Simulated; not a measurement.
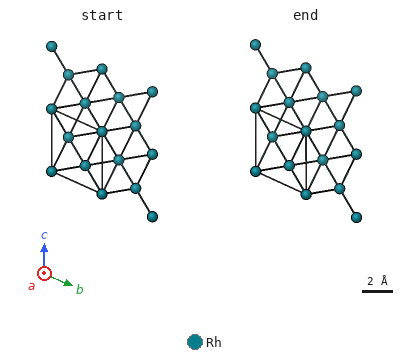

The structure of a crystal of Rh (set up in C2/m) before (left) and after (right) a relaxation, at one scale.

Style: ball-and-stick. Shown: the reduced cell, repeated 1 × 2 × 2 with one cell outlined, along the a axis. Lengths and directions refer to the drawn axes.

Case: film's bulk on the substrate's plane, third vector and atoms relaxed.

The calculation used an electronic-structure code, DFT LDA, scalar-relativistic, plane waves, PAW.

The input:
```yaml
crystal:
  lattice:
    - [6.6368159882, 0.0, 0.0]
    - [0.0, 8.1483236109, 0.0]
    - [2.2122719961, 1.3580539352, 0.7464251111]
  atoms:
    - { symbol: Rh, position: [0.0, 0.6666666667, 0.0] }
    - { symbol: Rh, position: [0.0, 0.3333333333, 0.0] }
    - { symbol: Rh, position: [0.0, 0.0, 0.0] }
basis:
  ecutwfc: 420
kpoints:
  mp_grid: { grid: [5, 5, 45] }
hamiltonian:
  xc: lda
scf:
  occupations: { method: gaussian, width: 0.1 }
output:
  forces: true
  stress: true
  eigenvalues: true
relax:
  adjacent_minimum: "off"
  f_tol: 0.01
  max_steps: 50
  cell: { fix: [a, b, gamma], stress_tol: 0.1 }
```

Run as
```bash
dft run input.yaml --threads 8 --pin off --max-ram 20480MiB --backend cpu --events-out ev --progress --plain --runs-dir out
```

What changed between the two?

After 3 accepted moves (4 points after the start) the energy has fallen by 4.2 meV per atom. All forces vanish by symmetry, so only the cell relaxes. The pressure goes from −4.55 to −8.32 GPa. At 1 point the geometry stayed and the basis and grid were re-selected for the new cell (energy shift of 0.1 meV per atom at most each time). No atom moves by more than 0.005 Å relative to the cell. The drawn cell changes as follows: a 2.701 → 2.699 Å (−0.1 %), b 3.808 → 3.822 Å (+0.4 %), c 4.479 → 4.533 Å (+1.2 %), α 113.1° → 113.6°, β 106.0° → 105.9°; the volume changes by +1.2 %. Some distances before and after: Rh1–Rh2 2.619 → 2.642 Å, Rh1–Rh2 (another image) 2.669 → 2.689 Å. The space group stays C2/m (No. 12). Cost: 39 s on 8 threads of AMD EPYC 7R43 64-Core Processor (Zen 3), on a shared host, peak memory 0.86 GiB.
